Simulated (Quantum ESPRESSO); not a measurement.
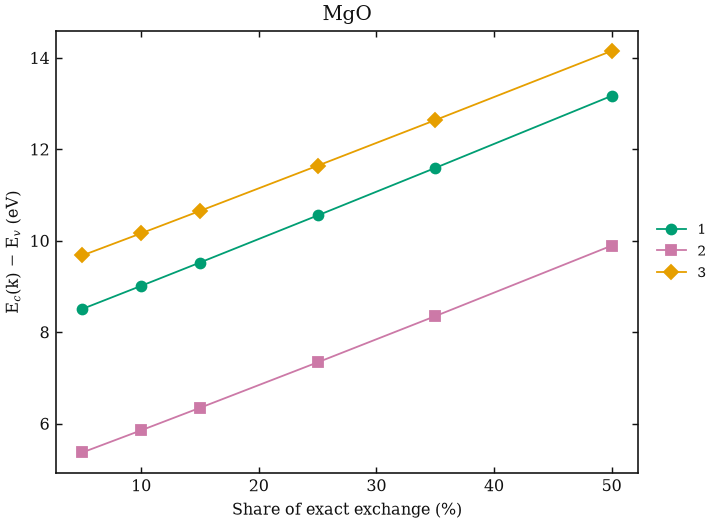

Lowest conduction level at each named k point, counted from the valence-band top at Γ. The curves are numbered.

System: rocksalt MgO, space group Fm-3m (No. 225), 2 atoms in the primitive cell; cubic a = 4.194 Å. The share of exact exchange is varied in an unscreened hybrid of PBE base. Quantum ESPRESSO; SG15 PBE 1.2, no spin polarisation, no spin-orbit coupling, 4×4×4 k mesh, 1197 eV cutoff, fixed occupations.

### Which curve belongs to which k point: L, X and Γ?

1 is L; 2 is Γ; 3 is X. Γ rises by 4.52 eV, L rises by 4.65 eV and X rises by 4.47 eV.

### Which of these conduction levels is lowest, and does that change?

The lowest is the one at Γ, over the whole range, so among these points the gap stays direct.

The k mesh is coarse, so the values aren't converged, least of all with exact exchange. The potentials were made for another functional. The cell is a database's computed one.

Timing: 6 timed runs behind this (inputs of 2 atoms) took 45 to 89 s of wall time each (median 74 s), on 2 MPI ranks of Arm Neoverse V1. Launch command: `OMP_NUM_THREADS=1 mpirun -n 2 pw.x -nk 2 -in pw.in > pw.out`. The hosts were shared with other jobs. The version of Quantum ESPRESSO was 7.5.
